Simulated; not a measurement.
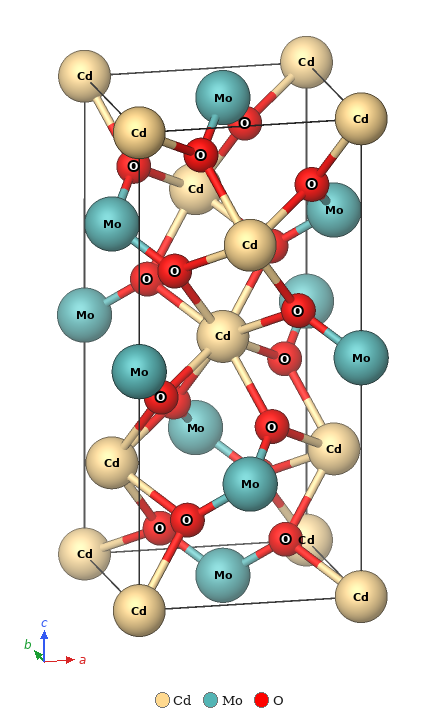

The image is a ball-and-stick drawing of a crystal, viewed slightly off an axis. The conventional unit cell is outlined; an atom on or near a face, edge or corner is repeated at each equivalent position.

CdMoO4, space group I4_1/a (No. 88), a = 5.140 Å, b = 5.140 Å, c = 11.110 Å, α = 90.00°, β = 90.00°, γ = 90.00°. The structure comes from a structure as deposited in the Crystallography Open Database. Earlier steps of the study may have refined or changed the cell and positions. It was run through an electronic-structure code as a DFT input.

This one geometry was computed with an electronic-structure code (DFT, plane waves, PAW) at six levels of theory: HSE06, LDA, dielectric-dependent PBE0 (fraction 1/eps_inf of PBE), r2SCAN, LC-wPBE and PBE.

**Which level gives the highest pressure at this volume, and what does that say about its equilibrium volume?**

Highest: PBE (7.0 GPa), which points to the largest equilibrium volume. Lowest, with the smallest volume: LDA (-4.6 GPa) and LC-wPBE (-4.4 GPa). Levels within 0.5 GPa of each other can't be told apart.

**How does the band gap change with the level of theory?**

LDA: a gap of 2.28 eV, indirect; PBE: a gap of 2.40 eV, indirect; r2SCAN: a gap of 2.82 eV, indirect; HSE06: a gap of 3.82 eV, indirect; dielectric-dependent PBE0 (fraction 1/eps_inf of PBE): a gap of 4.13 eV, indirect; LC-wPBE: a gap of 9.25 eV, indirect.

**Collect the results in a table.**

| level | cutoff (eV) | k-mesh of the run's cell | gap (eV) | pressure (GPa) |
| --- | --- | --- | --- | --- |
| HSE06 | 420 | 4×4×4 | 3.82 | -0.6 |
| LDA | 420 | 8×8×8 | 2.28 | -4.6 |
| dielectric-dependent PBE0 (fraction 1/eps_inf of PBE) | 420 | 4×4×4 | 4.13 | 0.7 |
| r2SCAN | 500 | 8×8×8 | 2.82 | 1.5 |
| LC-wPBE | 420 | 4×4×4 | 9.25 | -4.4 |
| PBE | 420 | 8×8×8 | 2.40 | 7.0 |

Gaps are taken on the k-mesh, the band path or extra points of each run.

Run times: 6 timed runs behind this (inputs of 12 atoms) needed 15 s to 5.9 min of wall time each (median 64 s), on 4 threads of Arm Neoverse V1. Among them: LDA single point, 15 s; PBE band structure, 19 s; r2SCAN single point, 36 s; LC-wPBE single point, 93 s; HSE06 single point, 4.4 min. Launch command: `dft run input.yaml --threads 4 --pin off --max-ram 7372MiB --backend cpu --events-out ev --progress --plain --runs-dir out`. The times give a sense of scale, and aren't a controlled comparison. The hosts were shared, and the program was a development build.
